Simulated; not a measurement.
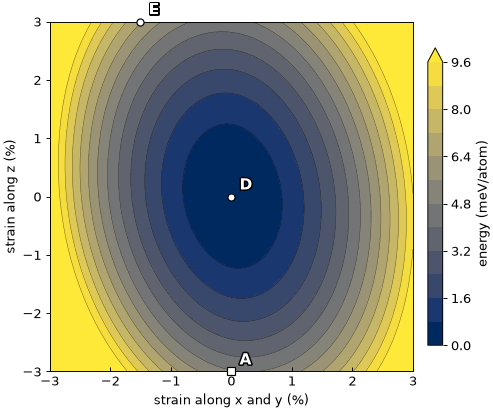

Li2O (Fm-3m, No. 225; 3 atoms in the cell). 
- The cell is strained homogeneously, by one strain along x and y and another along z, with fractional coordinates fixed (x, y and z along the cube axes).
- First axis: strain along x and y. Second axis: strain along z.
- Grid: 5 × 5 points.
- Energies are in meV/atom, from the lowest grid point.
- Theory: DFT PBE, scalar-relativistic, plane waves, PAW. Settings: cutoff 420 eV, k-mesh 8×8×8, gaussian smearing 0.05 eV, no spin polarisation.

In the figure: filled contours, one colour for all values above the top of the scale, lettered points. Between grid points the surface is interpolated.

**Is A the lowest point of the computed grid?**

No. A lies 4.9 meV/atom above the lowest grid point, which is at strain along x and y = 0.0 %, strain along z = 0.0 %.

**Rank the lettered points by energy, lowest first.**

D (0.0 meV/atom), A (4.9 meV/atom), E (6.5 meV/atom).
